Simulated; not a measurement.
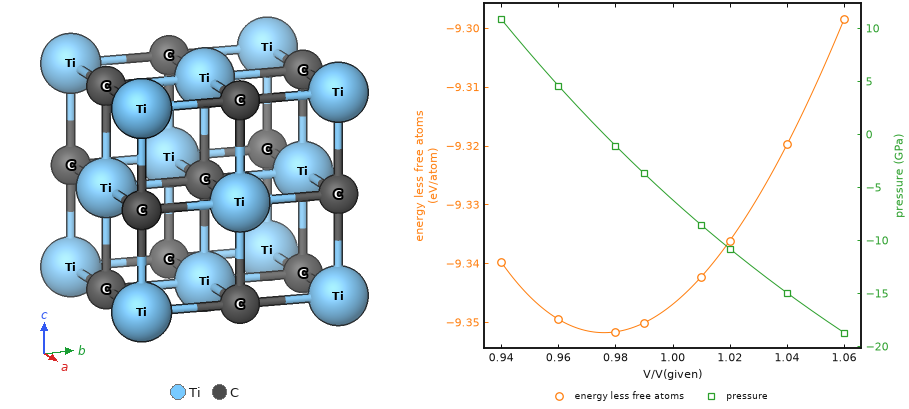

Energy less free atoms and pressure against V/V(given) for TiC, space group Fm-3m (No. 225). The conventional cell is drawn beside the plot.

V(given) is 10.13 Å³/atom.

A third-order Birch–Murnaghan fit gives V0 = 9.89 Å³/atom, B0 = 268 GPa and B′ = 4.1. The energy less free atoms is −9.3398 eV/atom at V/V(given) 0.94 and −9.2985 eV/atom at 1.06; the lowest computed point is at V/V(given) 0.98 (−9.3517 eV/atom). The pressure falls from 10.8 GPa at V/V(given) 0.94 to −18.7 GPa at 1.06, and changes sign near 0.98.

Method: periodic Kohn-Sham DFT of a crystal at fixed atoms, scaled to the stated factor times the given cell; pressure positive in compression, energy less spherical unpolarised free atoms. Level: PBEsol.

- method: all-electron LAPW
- relativity: scalar
- k mesh: 14×14×14
- occupations: Fermi–Dirac
- smearing width: 0.03 eV
- basis error target: 0.25 (meV/atom)
- nucleus: Gaussian

Cell as given: a = 3.060 Å, b = 3.060 Å, c = 3.060 Å, α = 60.00°, β = 60.00°, γ = 60.00°; 2 atoms.

Timing: 8 timed runs behind this (inputs of 2 atoms) took 17 to 19 s of wall time each (median 18 s), on one thread of Arm Neoverse V1. Launch command: `dft run input.yaml --threads 1 --pin off --max-ram 3072MiB --backend cpu --events-out ev --progress --plain --runs-dir out`. The hosts were shared, so the times are rough. The program was a development build.
